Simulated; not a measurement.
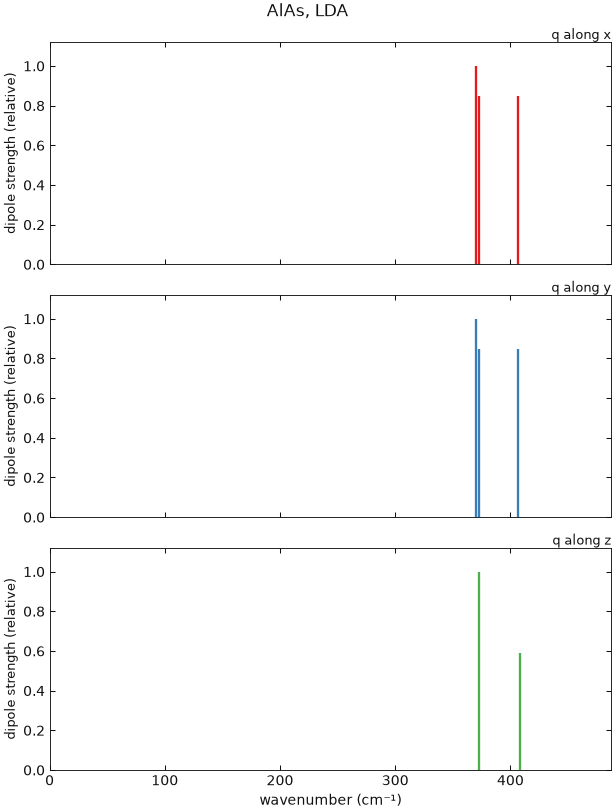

Plotted: polar optical modes, transverse and longitudinal, for each direction of approach to the zone centre for AlAs, space group P6_3mc (No. 186). Each panel is scaled to its strongest line.

The given structure:
```cif
data_structure
_symmetry_space_group_name_H-M 'P 1'
_symmetry_Int_Tables_number 1
_cell_length_a 3.9218
_cell_length_b 3.9218
_cell_length_c 6.4522
_cell_angle_alpha 90.000
_cell_angle_beta 90.000
_cell_angle_gamma 120.000
_cell_volume 85.94
loop_
_atom_site_label
_atom_site_type_symbol
_atom_site_fract_x
_atom_site_fract_y
_atom_site_fract_z
_atom_site_occupancy
Al1 Al 0.33333 0.66667 0.00091 1
Al2 Al 0.66667 0.33333 0.50091 1
As1 As 0.33333 0.66667 0.37509 1
As2 As 0.66667 0.33333 0.87509 1
```

Computed with an electronic-structure code: optical phonons of an insulator on the approach to the zone centre along x, y and z with the field of polar modes, imaginary frequencies are negative; plane waves with PAW datasets. Level: LDA, no spin polarisation.

- wave cutoff: 420 eV
- k mesh: 12×12×4
- occupations: fixed
- pressure: 3 GPa

Where do the polar lines stronger than 2 % of the strongest lie for each direction?

Along x the polar lines lie at 369.9, 372.7, 407.0 cm⁻¹; along y the polar lines lie at 369.9, 372.7, 407.0 cm⁻¹; along z the polar lines lie at 372.7, 408.6 cm⁻¹.

Limits of the calculation: response not fully shown to be converged on the k mesh.

Timing: the LDA phonon run behind this needed 6.2 min on one thread of Arm Neoverse V1, with a peak memory of 1.5 GiB. Command: `dft run input.yaml --threads 1 --pin off --max-ram 3072MiB --backend cpu --events-out ev --progress --plain --runs-dir out`. The host was shared with other jobs. The program was a development build.
